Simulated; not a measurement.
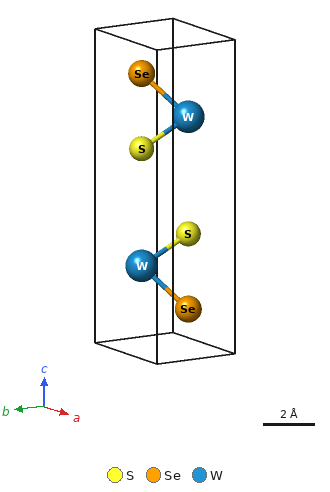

*The input geometry (ball-and-stick view of the cell of the calculation, seen at an oblique angle). An atom can appear more than once, as a periodic image.*

Near neighbours in the periodic cell (some may lie outside the picture): S has 3 W at 2.42 Å; Se has 3 W at 2.53 Å; W has 3 S at 2.42 Å and 3 Se at 2.53 Å.

Run report: WSeS, single-point calculation (part 1 of 2)

- system: WSeS (6 atoms in the cell)
- method: DFT r2SCAN+U+J, scalar-relativistic, plane waves, PAW, U = 2.5 eV, J = 0.7 eV on W atom 5 d; U = 2.5 eV, J = 0.7 eV on W atom 6 d, spin-polarised

The structure derives from a Materials Project entry. It belongs to a series of runs on one base structure; here: random orbitals: harmonics, high filling.

## Log
```
Warning: crystal.symmetry: narrowed to the stabiliser of the occupation matrices — unitary ops 6 → 2, anti-unitary 6 → 0; lowered by the specified shells (site 4, l: d), (site 5, l: d); largest admitted image defect 4.4e-16, smallest excluded 7.1e-1 — at a splitting's scale: the group the occupation matrices' own texture admits
S: projections on atomic orbitals take those of the free atom [Ne] 3s2 3p4, of charge +0.00 (hamiltonian.pseudopotentials.projection_atoms); the dataset's partial waves leave at most 1.6e-7 of an orbital's norm unspanned inside its sphere
Se: projections on atomic orbitals take those of the free atom [Ar] 3d10 4s2 4p4, of charge +0.00 (hamiltonian.pseudopotentials.projection_atoms); the dataset's partial waves leave at most 2.3e-6 of an orbital's norm unspanned inside its sphere
W: projections on atomic orbitals take those of the free atom [Kr 4d10 4f14] 5s2 5p6 5d4 6s2, of charge +0.00 (hamiltonian.pseudopotentials.projection_atoms); the dataset's partial waves leave at most 6.5e-5 of an orbital's norm unspanned inside its sphere
Engine: dft, aarch64-unknown-linux-gnu
Pseudopotentials: kind: paw
Pseudopotential: S, paw, valence charge 6, recommended cutoff 500 eV (meta_gga), S.paw
Pseudopotential: Se, paw, valence charge 16, recommended cutoff 500 eV (meta_gga), Se.paw
Pseudopotential: W, paw, valence charge 14, recommended cutoff 500 eV (meta_gga), W.paw
Functional definition: r2SCAN
  parameter k0 = 0.174
  parameter k1 = 0.065
  parameter a1 = 4.9479
  exchange = r2scan_x(k0 = k0, k1 = k1, a1 = a1)
  correlation = r2scan_c
Crystal: 6 atoms, lattice volume = 122.970 Å³
Basis set: ecut = 500 eV, 3115 PW (Γ), exchange–correlation on 96×96×400 points (64 copies of the dense FFT grid, shifted against one another)
Bands: 46, of which v1, the nominal top of the filled ones, is band 36 counted from 1 (35 counted from 0)
Symmetry: 2 space group operations
k-points: 32 of 98 (time reversal used)
Non-local potential: S, projectors of the file, l = 0: 2, l = 1: 2, l = 2: 2
Non-local potential: Se, projectors of the file, l = 0: 2, l = 1: 2, l = 2: 3, l = 3: 1
Non-local potential: W, projectors of the file, l = 0: 3, l = 1: 2, l = 2: 2, l = 3: 1
PAW form: soft (Blöchl's): semilocal exchange-correlation on the pseudo side does not see the compensation charge
PAW frozen core: S, regenerated for the run's functional (the file was generated under x = pbe(κ = 0.804, μ = 0.2195149727645171), c = pbe(β = 0.06672455060314922))
PAW frozen core: Se, regenerated for the run's functional (the file was generated under x = pbe(κ = 0.804, μ = 0.2195149727645171), c = pbe(β = 0.06672455060314922))
PAW frozen core: W, regenerated for the run's functional (the file was generated under x = pbe(κ = 0.804, μ = 0.2195149727645171), c = pbe(β = 0.06672455060314922))
PAW one-centre angular grid: S, 302 points (default); XC on 160 Gauss nodes
PAW one-centre angular grid: Se, 590 points (default); XC on 160 Gauss nodes
PAW one-centre angular grid: W, 590 points (default); XC on 160 Gauss nodes
Initial density: superposition of atomic densities (chi_scale 0.1, normalization cell)
Starting moments: Σ|m| = 4 μB on 2 of 6 sites
Initial wavefunctions: pseudopotential atomic-orbital guess
Functional: x = r2scan, c = r2scan; τ floored in thin density (d = 2e-4 eV/Å³)
SCF iter   1: F=—  HF=-33557.859127 eV  |F-HF|=—  |Δ(HF+E_count)|=         —  Δρ=4.91e-2 (↑4.91e-2 ↓4.88e-2)  dr2=2.82e0  dr2_τ=2.80e-1  dr2_m=2.16e0  M=-0.170 μB ∫|m|=1.625 μB  β_m=0.30  ethr=3.10e-3  ⟨swp⟩=6.3  Hψ=11519  notcnv=0  defer=9
preconditioner: auto → Kerker (q_TF=auto, 2.495 Å⁻¹)  [metal: Δε(μ)=0.051 eV  Ē_g=10.039 eV  σ=0.050 eV  W_gap=0.46  n_scr=40 (ndim 8)  ℏωp=20.1 eV  f_vac=0.064  D(μ)=1.07/eV (n_scr^D=4)]
spin=Collinear: Kerker preconditioning applied to the charge; magnetization (m = ρ↑ − ρ↓) channel mixes plain (no charge-response kernel on spin).
SCF iter   2: F=—  HF=-33558.295631 eV  |F-HF|=—  |Δ(HF+E_count)|=   4.37e-1  Δρ=3.52e-2 (↑3.48e-2 ↓3.52e-2)  dr2=1.42e0  dr2_τ=2.54e-2  dr2_m=1.10e0  M=-0.231 μB ∫|m|=1.580 μB  β_m=0.30  ethr=3.10e-3  ⟨swp⟩=2.0  Hψ=3948  notcnv=0  defer=154  κ⁻¹=1.0e0(r=1)
SCF iter   3: F=—  HF=-33558.511619 eV  |F-HF|=—  |Δ(HF+E_count)|=   2.16e-1  Δρ=2.35e-2 (↑2.34e-2 ↓2.35e-2)  dr2=5.96e-1  dr2_τ=1.66e-2  dr2_m=5.59e-1  M=-0.245 μB ∫|m|=1.560 μB  β_m=0.30  ethr=1.98e-3  ⟨swp⟩=2.4  Hψ=4201  notcnv=0  defer=154  κ⁻¹=1.8e-2(r=2)
SCF iter   4: F=—  HF=-33558.672382 eV  |F-HF|=—  |Δ(HF+E_count)|=   1.61e-1  Δρ=1.66e-2 (↑1.66e-2 ↓1.66e-2)  dr2=2.03e-1  dr2_τ=4.60e-3  dr2_m=2.96e-1  M=-0.245 μB ∫|m|=1.502 μB  β_m=0.30  ethr=8.28e-4  ⟨swp⟩=2.1  Hψ=3912  notcnv=0  defer=157  κ⁻¹=1.1e-2(r=3)
SCF iter   5: F=—  HF=-33558.744925 eV  |F-HF|=—  |Δ(HF+E_count)|=   7.25e-2  Δρ=1.21e-2 (↑1.21e-2 ↓1.20e-2)  dr2=4.04e-2  dr2_τ=2.51e-3  dr2_m=1.57e-1  M=-0.238 μB ∫|m|=1.466 μB  β_m=0.30  ethr=2.82e-4  ⟨swp⟩=2.2  Hψ=4211  notcnv=0  defer=157  κ⁻¹=9.3e-4(r=4)
SCF iter   6: F=—  HF=-33558.801929 eV  |F-HF|=—  |Δ(HF+E_count)|=   5.70e-2  Δρ=8.87e-3 (↑8.79e-3 ↓8.87e-3)  dr2=1.10e-2  dr2_τ=1.43e-3  dr2_m=8.66e-2  M=-0.219 μB ∫|m|=1.431 μB  β_m=0.30  ethr=5.62e-5  ⟨swp⟩=2.0  Hψ=5374  notcnv=0  defer=157  κ⁻¹=1.3e-4(r=5)
SCF iter   7: F=—  HF=-33558.830885 eV  |F-HF|=—  |Δ(HF+E_count)|=   2.90e-2  Δρ=6.52e-3 (↑6.52e-3 ↓6.52e-3)  dr2=4.22e-3  dr2_τ=7.68e-4  dr2_m=4.72e-2  M=-0.211 μB ∫|m|=1.414 μB  β_m=0.30  ethr=1.53e-5  ⟨swp⟩=2.0  Hψ=5569  notcnv=0  defer=157  κ⁻¹=5.1e-5(r=6)
SCF iter   8: F=—  HF=-33558.849021 eV  |F-HF|=—  |Δ(HF+E_count)|=   1.81e-2  Δρ=4.91e-3 (↑4.89e-3 ↓4.91e-3)  dr2=1.20e-3  dr2_τ=4.06e-4  dr2_m=2.69e-2  M=-0.196 μB ∫|m|=1.392 μB  β_m=1.20  ethr=5.85e-6  ⟨swp⟩=2.0  Hψ=5098  notcnv=0  defer=157
Mixer restart at iter 8: flushing history
spin-set hold released at iteration 8 (site moments contracting): the magnetisation degrees of freedom join the quasi-Newton model from the next iteration; the mixer history was flushed
SCF iter   9: F=—  HF=-33558.872182 eV  |F-HF|=—  |Δ(HF+E_count)|=   2.32e-2  Δρ=9.89e-4 (↑8.68e-4 ↓9.89e-4)  dr2=1.83e-3  dr2_τ=2.67e-4  dr2_m=8.20e-4  M=-0.143 μB ∫|m|=1.335 μB  β_m=1.14  ethr=1.66e-6  ⟨swp⟩=3.0  Hψ=6556  notcnv=0  defer=150  κ⁻¹=1.0e0(r=1)
SCF iter  10: F=—  HF=-33558.875745 eV  |F-HF|=—  |Δ(HF+E_count)|=   3.56e-3  Δρ=7.45e-4 (↑5.88e-4 ↓7.45e-4)  dr2=2.07e-3  dr2_τ=5.03e-5  dr2_m=3.43e-4  M=-0.111 μB ∫|m|=1.307 μB  β_m=1.20  ethr=1.66e-6  ⟨swp⟩=2.0  Hψ=5474  notcnv=0  defer=149  κ⁻¹=1.8e-2(r=2)
SCF iter  11: F=—  HF=-33558.877192 eV  |F-HF|=—  |Δ(HF+E_count)|=   1.45e-3  Δρ=6.16e-4 (↑4.76e-4 ↓6.16e-4)  dr2=2.20e-3  dr2_τ=3.14e-5  dr2_m=1.86e-4  M=-0.083 μB ∫|m|=1.284 μB  β_m=1.10  ethr=1.66e-6  ⟨swp⟩=2.0  Hψ=4257  notcnv=0  defer=149  κ⁻¹=1.1e-3(r=3)
SCF iter  12: F=—  HF=-33558.878182 eV  |F-HF|=—  |Δ(HF+E_count)|=   9.90e-4  Δρ=4.98e-4 (↑3.97e-4 ↓4.98e-4)  dr2=2.01e-3  dr2_τ=1.64e-5  dr2_m=1.06e-4  M=-0.062 μB ∫|m|=1.267 μB  β_m=0.43  ethr=1.66e-6  ⟨swp⟩=2.0  Hψ=4174  notcnv=0  defer=149  κ⁻¹=3.8e-4(r=4)
SCF iter  13: F=—  HF=-33558.878415 eV  |F-HF|=—  |Δ(HF+E_count)|=   2.33e-4  Δρ=4.22e-4 (↑4.22e-4 ↓4.01e-4)  dr2=7.72e-4  dr2_τ=3.96e-6  dr2_m=1.69e-4  M=-0.049 μB ∫|m|=1.257 μB  β_m=0.30  ethr=1.66e-6  ⟨swp⟩=2.1  Hψ=5073  notcnv=0  defer=149  κ⁻¹=5.4e-5(r=5)
SCF iter  14: F=—  HF=-33558.878734 eV  |F-HF|=—  |Δ(HF+E_count)|=   3.19e-4  Δρ=4.22e-4 (↑3.51e-4 ↓4.22e-4)  dr2=3.51e-4  dr2_τ=1.76e-5  dr2_m=1.54e-4  M=-0.042 μB ∫|m|=1.241 μB  β_m=0.87  ethr=1.07e-6  ⟨swp⟩=2.3  Hψ=5088  notcnv=0  defer=149  κ⁻¹=3.8e-5(r=6)
SCF iter  15: F=—  HF=-33558.878966 eV  |F-HF|=—  |Δ(HF+E_count)|=   2.33e-4  Δρ=2.90e-4 (↑2.38e-4 ↓2.90e-4)  dr2=3.45e-4  dr2_τ=1.26e-5  dr2_m=7.25e-5  M=-0.055 μB ∫|m|=1.257 μB  β_m=1.20  ethr=4.88e-7  ⟨swp⟩=2.6  Hψ=5155  notcnv=0  defer=149  κ⁻¹=3.5e-5(r=7)
SCF iter  16: F=—  HF=-33558.879073 eV  |F-HF|=—  |Δ(HF+E_count)|=   1.07e-4  Δρ=1.39e-4 (↑1.29e-4 ↓1.39e-4)  dr2=1.20e-4  dr2_τ=2.20e-6  dr2_m=1.43e-5  M=-0.049 μB ∫|m|=1.249 μB  β_m=0.88  ethr=4.79e-7  ⟨swp⟩=2.0  Hψ=4193  notcnv=0  defer=149  κ⁻¹=2.7e-5(r=8)
SCF iter  17: F=—  HF=-33558.879120 eV  |F-HF|=—  |Δ(HF+E_count)|=   4.71e-5  Δρ=7.69e-5 (↑7.04e-5 ↓7.69e-5)  dr2=3.97e-5  dr2_τ=2.14e-7  dr2_m=1.80e-6  M=-0.047 μB ∫|m|=1.245 μB  β_m=1.20  ethr=1.67e-7  ⟨swp⟩=2.0  Hψ=4213  notcnv=0  defer=149  κ⁻¹=1.4e-3(r=8)
SCF iter  18: F=—  HF=-33558.879124 eV  |F-HF|=—  |Δ(HF+E_count)|=   4.26e-6  Δρ=3.36e-5 (↑3.08e-5 ↓3.36e-5)  dr2=8.71e-6  dr2_τ=8.98e-8  dr2_m=2.61e-7  M=-0.046 μB ∫|m|=1.245 μB  β_m=1.20  ethr=5.51e-8  ⟨swp⟩=2.0  Hψ=5096  notcnv=0  defer=149  κ⁻¹=4.9e-4(r=8)
SCF iter  19: F=—  HF=-33558.879109 eV  |F-HF|=—  |Δ(HF+E_count)|=   1.50e-5  Δρ=7.24e-5 (↑6.03e-5 ↓7.24e-5)  dr2=5.30e-6  dr2_τ=4.98e-7  dr2_m=4.00e-6  M=-0.048 μB ∫|m|=1.248 μB  β_m=1.20  ethr=1.21e-8  ⟨swp⟩=2.2  Hψ=5084  notcnv=0  defer=149  κ⁻¹=2.2e-4(r=8)
SCF iter  20: F=—  HF=-33558.879124 eV  |F-HF|=—  |Δ(HF+E_count)|=   1.41e-5  Δρ=4.34e-5 (↑3.65e-5 ↓4.34e-5)  dr2=2.86e-6  dr2_τ=1.72e-7  dr2_m=1.39e-6  M=-0.047 μB ∫|m|=1.246 μB  β_m=1.20  ethr=7.35e-9  ⟨swp⟩=2.0  Hψ=5040  notcnv=0  defer=149  κ⁻¹=1.2e-4(r=8)
SCF iter  21: F=—  HF=-33558.879131 eV  |F-HF|=—  |Δ(HF+E_count)|=   7.38e-6  Δρ=1.19e-5 (↑9.70e-6 ↓1.19e-5)  dr2=1.14e-6  dr2_τ=1.37e-8  dr2_m=8.78e-8  M=-0.046 μB ∫|m|=1.245 μB  β_m=1.20  ethr=3.97e-9  ⟨swp⟩=2.4  Hψ=5120  notcnv=0  defer=149  κ⁻¹=2.3e-5(r=8)
SCF iter  22: F=—  HF=-33558.879131 eV  |F-HF|=—  |Δ(HF+E_count)|=   4.56e-8  Δρ=1.11e-5 (↑8.31e-6 ↓1.11e-5)  dr2=9.09e-7  dr2_τ=1.18e-8  dr2_m=7.99e-8  M=-0.046 μB ∫|m|=1.245 μB  β_m=1.20  ethr=1.59e-9  ⟨swp⟩=2.1  Hψ=3250  notcnv=0  defer=149  κ⁻¹=1.9e-5(r=8)
SCF iter  23: F=—  HF=-33558.879131 eV  |F-HF|=—  |Δ(HF+E_count)|=   1.62e-7  Δρ=4.74e-6 (↑4.64e-6 ↓4.74e-6)  dr2=5.76e-7  dr2_τ=1.25e-9  dr2_m=7.06e-9  M=-0.046 μB ∫|m|=1.245 μB  β_m=1.20  ethr=1.26e-9  ⟨swp⟩=2.0  Hψ=4595  notcnv=0  defer=149  κ⁻¹=7.5e-5(r=8)
SCF iter  24: F=—  HF=-33558.879131 eV  |F-HF|=—  |Δ(HF+E_count)|=   1.42e-7  Δρ=4.69e-6 (↑4.57e-6 ↓4.69e-6)  dr2=3.23e-7  dr2_τ=1.32e-9  dr2_m=5.53e-9  M=-0.046 μB ∫|m|=1.245 μB  β_m=1.20  ethr=8.00e-10  ⟨swp⟩=2.0  Hψ=5039  notcnv=0  defer=149  κ⁻¹=1.2e-4(r=8)
SCF iter  25: F=—  HF=-33558.879131 eV  |F-HF|=—  |Δ(HF+E_count)|=   1.35e-7  Δρ=4.60e-6 (↑4.60e-6 ↓4.14e-6)  dr2=1.78e-7  dr2_τ=9.51e-10  dr2_m=1.68e-9  M=-0.046 μB ∫|m|=1.245 μB  β_m=1.20  ethr=4.48e-10  ⟨swp⟩=2.0  Hψ=3747  notcnv=0  defer=149  κ⁻¹=2.3e-4(r=8)
SCF iter  26: F=—  HF=-33558.879131 eV  |F-HF|=—  |Δ(HF+E_count)|=   1.34e-7  Δρ=3.19e-6 (↑3.19e-6 ↓2.91e-6)  dr2=8.45e-8  dr2_τ=4.78e-10  dr2_m=1.48e-9  M=-0.046 μB ∫|m|=1.245 μB  β_m=1.20  ethr=2.47e-10  ⟨swp⟩=2.0  Hψ=5067  notcnv=0  defer=149  κ⁻¹=8.3e-4(r=8)
SCF iter  27: F=—  HF=-33558.879131 eV  |F-HF|=—  |Δ(HF+E_count)|=   7.47e-8  Δρ=1.71e-6 (↑1.71e-6 ↓1.66e-6)  dr2=2.90e-8  dr2_τ=1.21e-10  dr2_m=4.96e-10  M=-0.046 μB ∫|m|=1.245 μB  β_m=1.20  ethr=1.17e-10  ⟨swp⟩=2.1  Hψ=5113  notcnv=0  defer=149  κ⁻¹=2.4e-9(r=8)
Mixer restart at iter 27: flushing history
SCF iter  28: F=-33561.939382 eV  HF=-33558.879131 eV  |F-HF|=3.06e0  |Δ(HF+E_count)|=         —  Δρ=1.68e-6 (↑1.68e-6 ↓1.64e-6)  dr2=2.99e-8  dr2_τ=1.18e-10  dr2_m=4.64e-10  M=-0.046 μB ∫|m|=1.245 μB  β_m=1.20  ethr=4.03e-11  ⟨swp⟩=1.0  Hψ=2795  notcnv=0  defer=149
SCF iter  29: F=-33562.124361 eV  HF=-33560.475622 eV  |F-HF|=1.65e0  |Δ(HF+E_count)|=    1.60e0  Δρ=2.28e-3 (↑2.28e-3 ↓2.22e-3)  dr2=3.56e-2  dr2_τ=5.30e-4  dr2_m=2.40e-3  M=-0.022 μB ∫|m|=1.100 μB  β_m=0.30  ethr=4.03e-11  ⟨swp⟩=25.1  Hψ=37268  notcnv=0  κ⁻¹=1.0e0(r=1)
SCF iter  30: F=-33562.304741 eV  HF=-33562.334420 eV  |F-HF|=2.97e-2  |Δ(HF+E_count)|=    1.86e0  Δρ=5.39e-3 (↑5.39e-3 ↓5.37e-3)  dr2=1.54e-1  dr2_τ=7.61e-4  dr2_m=1.75e-2  M=0.000 μB ∫|m|=0.695 μB  β_m=0.30  ethr=4.03e-11  ⟨swp⟩=7.2  Hψ=14535  notcnv=0  defer=172  κ⁻¹=7.1e-3(r=2)
SCF iter  31: F=-33562.456531 eV  HF=-33562.432487 eV  |F-HF|=2.40e-2  |Δ(HF+E_count)|=   9.81e-2  Δρ=3.39e-3 (↑3.39e-3 ↓2.98e-3)  dr2=1.31e-2  dr2_τ=2.38e-4  dr2_m=8.79e-3  M=0.000 μB ∫|m|=0.480 μB  β_m=0.30  ethr=4.03e-11  ⟨swp⟩=8.0  Hψ=16223  notcnv=0  defer=175  κ⁻¹=1.2e-3(r=3)
SCF iter  32: F=-33562.474490 eV  HF=-33562.459346 eV  |F-HF|=1.51e-2  |Δ(HF+E_count)|=   2.69e-2  Δρ=2.68e-3 (↑2.68e-3 ↓2.27e-3)  dr2=7.76e-3  dr2_τ=8.70e-5  dr2_m=5.44e-3  M=0.000 μB ∫|m|=0.393 μB  β_m=0.30  ethr=4.03e-11  ⟨swp⟩=6.8  Hψ=12644  notcnv=0  defer=175  κ⁻¹=8.2e-4(r=4)
SCF iter  33: F=-33562.501791 eV  HF=-33562.499565 eV  |F-HF|=2.23e-3  |Δ(HF+E_count)|=   4.02e-2  Δρ=9.05e-4 (↑9.05e-4 ↓8.72e-4)  dr2=1.01e-3  dr2_τ=1.43e-5  dr2_m=7.20e-4  M=0.000 μB ∫|m|=0.159 μB  β_m=0.30  ethr=4.03e-11  ⟨swp⟩=7.9  Hψ=16003  notcnv=0  defer=175  κ⁻¹=9.9e-5(r=5)
SCF iter  34: F=-33562.504560 eV  HF=-33562.503208 eV  |F-HF|=1.35e-3  |Δ(HF+E_count)|=   3.64e-3  Δρ=7.25e-4 (↑6.54e-4 ↓7.25e-4)  dr2=6.20e-4  dr2_τ=8.75e-6  dr2_m=3.92e-4  M=0.000 μB ∫|m|=0.111 μB  β_m=0.30  ethr=4.03e-11  ⟨swp⟩=6.4  Hψ=12124  notcnv=0  defer=175  κ⁻¹=5.3e-5(r=6)
SCF iter  35: F=-33562.507008 eV  HF=-33562.507067 eV  |F-HF|=5.85e-5  |Δ(HF+E_count)|=   3.86e-3  Δρ=2.85e-4 (↑2.59e-4 ↓2.85e-4)  dr2=1.88e-4  dr2_τ=1.63e-6  dr2_m=5.32e-5  M=0.000 μB ∫|m|=0.041 μB  β_m=0.30  ethr=4.03e-11  ⟨swp⟩=7.0  Hψ=12512  notcnv=0  defer=175  κ⁻¹=4.3e-6(r=7)
SCF iter  36: F=-33562.507416 eV  HF=-33562.507364 eV  |F-HF|=5.14e-5  |Δ(HF+E_count)|=   2.97e-4  Δρ=1.92e-4 (↑1.84e-4 ↓1.92e-4)  dr2=9.43e-5  dr2_τ=6.86e-7  dr2_m=2.50e-5  M=0.000 μB ∫|m|=0.027 μB  β_m=0.35  ethr=4.03e-11  ⟨swp⟩=6.0  Hψ=10567  notcnv=0  defer=175  κ⁻¹=7.4e-7(r=8)
SCF iter  37: F=-33562.507520 eV  HF=-33562.507530 eV  |F-HF|=1.03e-5  |Δ(HF+E_count)|=   1.66e-4  Δρ=1.11e-4 (↑1.02e-4 ↓1.11e-4)  dr2=5.59e-5  dr2_τ=2.86e-7  dr2_m=9.23e-6  M=0.000 μB ∫|m|=0.017 μB  β_m=0.30  ethr=4.03e-11  ⟨swp⟩=5.1  Hψ=9455  notcnv=0  defer=175  κ⁻¹=6.4e-7(r=8)
SCF iter  38: F=-33562.507575 eV  HF=-33562.507600 eV  |F-HF|=2.56e-5  |Δ(HF+E_count)|=   7.06e-5  Δρ=5.22e-5 (↑5.21e-5 ↓5.22e-5)  dr2=3.34e-5  dr2_τ=5.48e-8  dr2_m=1.57e-6  M=0.000 μB ∫|m|=0.006 μB  β_m=0.30  ethr=4.03e-11  ⟨swp⟩=5.0  Hψ=9460  notcnv=0  defer=175  κ⁻¹=2.3e-6(r=8)
SCF iter  39: F=-33562.507585 eV  HF=-33562.507607 eV  |F-HF|=2.25e-5  |Δ(HF+E_count)|=   6.76e-6  Δρ=2.79e-5 (↑2.79e-5 ↓2.65e-5)  dr2=2.54e-5  dr2_τ=1.56e-8  dr2_m=3.58e-7  M=0.000 μB ∫|m|=0.002 μB  β_m=0.30  ethr=4.03e-11  ⟨swp⟩=4.0  Hψ=8338  notcnv=0  defer=175  κ⁻¹=2.3e-5(r=8)
SCF iter  40: F=-33562.507589 eV  HF=-33562.507602 eV  |F-HF|=1.31e-5  |Δ(HF+E_count)|=   5.05e-6  Δρ=3.37e-5 (↑2.76e-5 ↓3.37e-5)  dr2=1.64e-5  dr2_τ=2.70e-8  dr2_m=4.31e-7  M=0.000 μB ∫|m|=0.004 μB  β_m=0.30  ethr=4.03e-11  ⟨swp⟩=4.2  Hψ=8410  notcnv=0  defer=175  κ⁻¹=4.4e-6(r=8)
SCF iter  41: F=-33562.507593 eV  HF=-33562.507594 eV  |F-HF|=1.61e-6  |Δ(HF+E_count)|=   7.79e-6  Δρ=3.38e-5 (↑3.38e-5 ↓2.95e-5)  dr2=5.97e-6  dr2_τ=2.57e-8  dr2_m=8.60e-7  M=0.000 μB ∫|m|=0.005 μB  β_m=0.30  ethr=4.03e-11  ⟨swp⟩=4.0  Hψ=8289  notcnv=0  defer=175  κ⁻¹=1.4e-5(r=8)
SCF iter  42: F=-33562.507596 eV  HF=-33562.507595 eV  |F-HF|=8.36e-7  |Δ(HF+E_count)|=   3.10e-7  Δρ=3.31e-5 (↑3.31e-5 ↓2.83e-5)  dr2=2.75e-6  dr2_τ=2.19e-8  dr2_m=8.13e-7  M=0.000 μB ∫|m|=0.004 μB  β_m=0.30  ethr=4.03e-11  ⟨swp⟩=3.5  Hψ=6706  notcnv=0  defer=175  κ⁻¹=2.3e-5(r=8)
SCF iter  43: F=-33562.507600 eV  HF=-33562.507599 eV  |F-HF|=5.65e-7  |Δ(HF+E_count)|=   4.71e-6  Δρ=1.74e-5 (↑1.52e-5 ↓1.74e-5)  dr2=3.71e-7  dr2_τ=6.76e-9  dr2_m=1.87e-7  M=0.000 μB ∫|m|=0.002 μB  β_m=0.30  ethr=4.03e-11  ⟨swp⟩=4.0  Hψ=8168  notcnv=0  defer=175  κ⁻¹=8.3e-5(r=8)
SCF iter  44: F=-33562.507600 eV  HF=-33562.507600 eV  |F-HF|=3.71e-7  |Δ(HF+E_count)|=   7.08e-7  Δρ=1.31e-5 (↑1.04e-5 ↓1.31e-5)  dr2=2.17e-7  dr2_τ=3.41e-9  dr2_m=9.07e-8  M=0.000 μB ∫|m|=0.001 μB  β_m=0.30  ethr=4.03e-11  ⟨swp⟩=3.0  Hψ=5999  notcnv=0  defer=175  κ⁻¹=1.7e-4(r=8)
iter 45 did not close the SCF: its close was put off for a magnetic moment that had not settled (scf_convergence_deferred on its scf_iter line)
SCF iter  45: F=-33562.507601 eV  HF=-33562.507601 eV  |F-HF|=7.66e-8  |Δ(HF+E_count)|=   6.27e-7  Δρ=6.46e-6 (↑5.91e-6 ↓6.46e-6)  dr2=6.59e-8  dr2_τ=7.08e-10  dr2_m=2.43e-8  M=0.000 μB ∫|m|=0.001 μB  β_m=0.30  ethr=4.03e-11  ⟨swp⟩=13.7  Hψ=21271  notcnv=0  κ⁻¹=1.7e-4(r=8)
```

Timing: the run behind this (6 atoms in its input) needed 70 s of wall time on 8 threads of Arm Neoverse V2, with a peak memory of 1.1 GiB. Command: `dft run input.yaml --threads 8 --pin off --max-ram 12288MiB --backend cpu --events-out ev --progress --plain --runs-dir out`. The host was shared with other jobs. The program was a development build.
